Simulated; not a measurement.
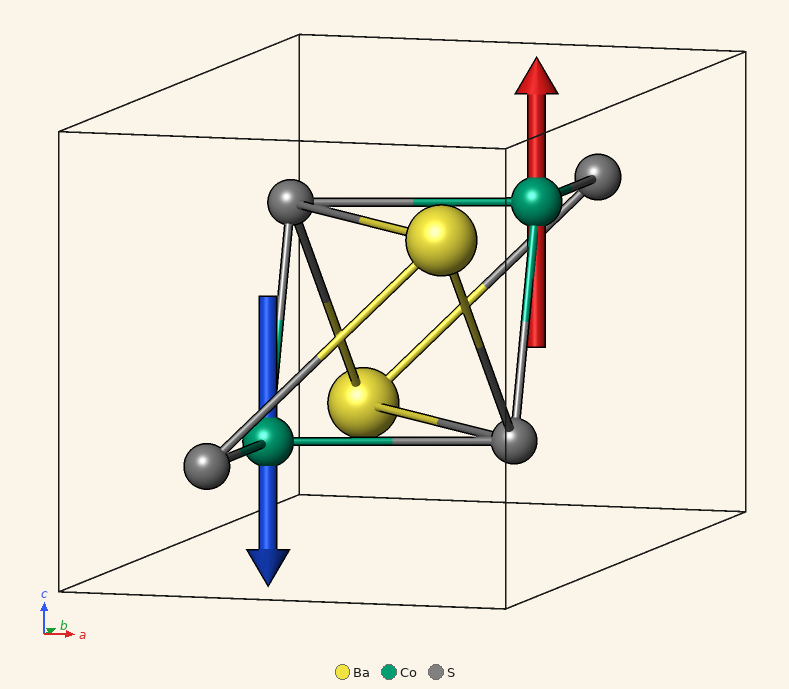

We look at a ball-and-stick model of the crystal slightly off an axis. The parallelepiped is the simulation cell. Arrows are the site magnetic moments above 0.25 μB (those induced on non-metal atoms are left out); longer means larger, and red and blue are up and down (without spin-orbit coupling the axis itself is arbitrary).

This is one of several states within 2 meV/atom of each other for BaCoS2. All computed values are from DFT, PAW plane waves, r2SCAN. Settings: an energy cutoff of 500 eV, k-grid 4×2×4, Fermi-Dirac smearing of 0.1 eV, collinear spins.

Question: Describe the spin arrangement.

Answer: Antiferromagnetic (within this cell). Site moments: 1 Co +2.3 μB and 1 Co −2.3 μB. The net spin moment of the whole cell is 0.0 μB.

The geometry is that of a measured structure from the Crystallography Open Database, scaled to 105.0 % of the listed volume, without relaxation. A calculation with the program used it as input.

Run time: the run behind this (8 atoms in its input) took 4.4 min on one thread of Arm Neoverse V1. The command was `dft run input.yaml --threads 1 --pin off --max-ram 2560MiB --backend cpu --events-out ev --progress --plain --runs-dir out`. The host was shared, so the time is rough. The program was a development build.
